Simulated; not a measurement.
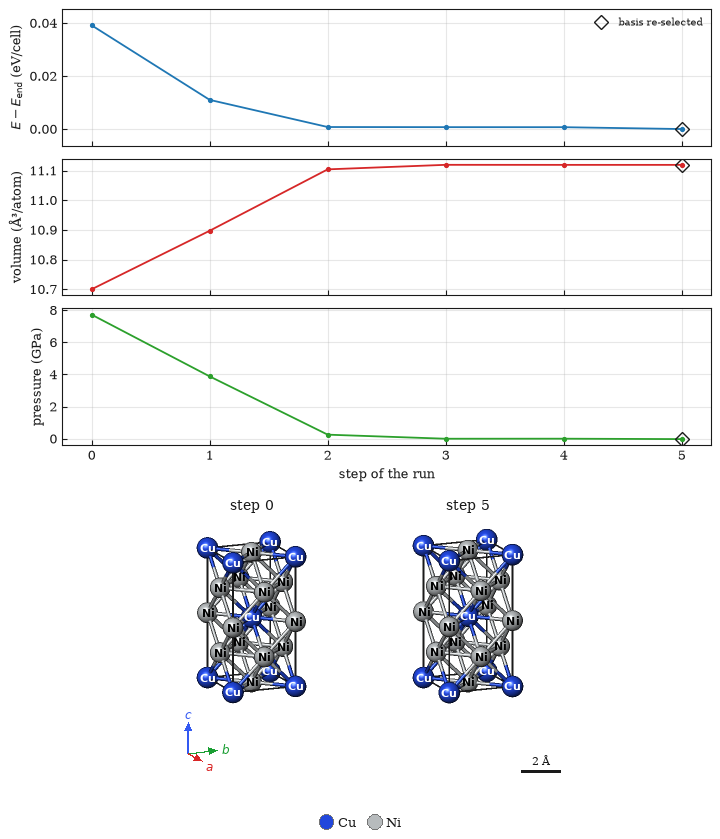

First and last geometry of a relaxation of solid CuNi$_{3}$ (set up in I4/mmm), with the history of the run. A ball-and-stick model of the conventional cell (2 times the calculation's cell), seen slightly off an axis. Lengths and directions refer to the drawn axes.

Method: DFT PBE, scalar-relativistic, plane waves, PAW. Settings: plane-wave cutoff 420 eV; k-point mesh 16 × 16 × 16; occupations gaussian; smearing width 0.1 eV; collinear spin; cell and atoms relaxed; force threshold 0.005 eV/Å; at most 80 steps.

Q: What do the curves and the structures tell?

A: It converged. The atoms keep their places relative to the cell (all moves are under 0.005 Å). The drawn cell changes as follows: a = b 3.512 → 3.550 Å (+1.1 %), c 6.938 → 7.057 Å (+1.7 %); the volume changes by +3.9 %. Among the contacts that change: Ni–Ni 2.468 → 2.503 Å, Cu–Ni 2.468 → 2.503 Å, Ni–Ni 2.484 → 2.510 Å, Cu–Ni 2.484 → 2.510 Å. The space group stays I4/mmm (No. 139). After 4 accepted moves (5 points after the start) the energy has fallen by 39.1 meV per cell of the calculation. All forces vanish by symmetry, so only the cell relaxes. The pressure goes from 7.72 to −0.02 GPa. At 1 point the geometry stayed and the basis and grid were re-selected for the new cell (energy shift of 0.7 meV per cell of the calculation at most each time).

Time and hardware: the PBE cell relaxation behind this (4 atoms in its input) needed 5.7 min (wall time) on one thread (processor not recorded). The program was a development build.
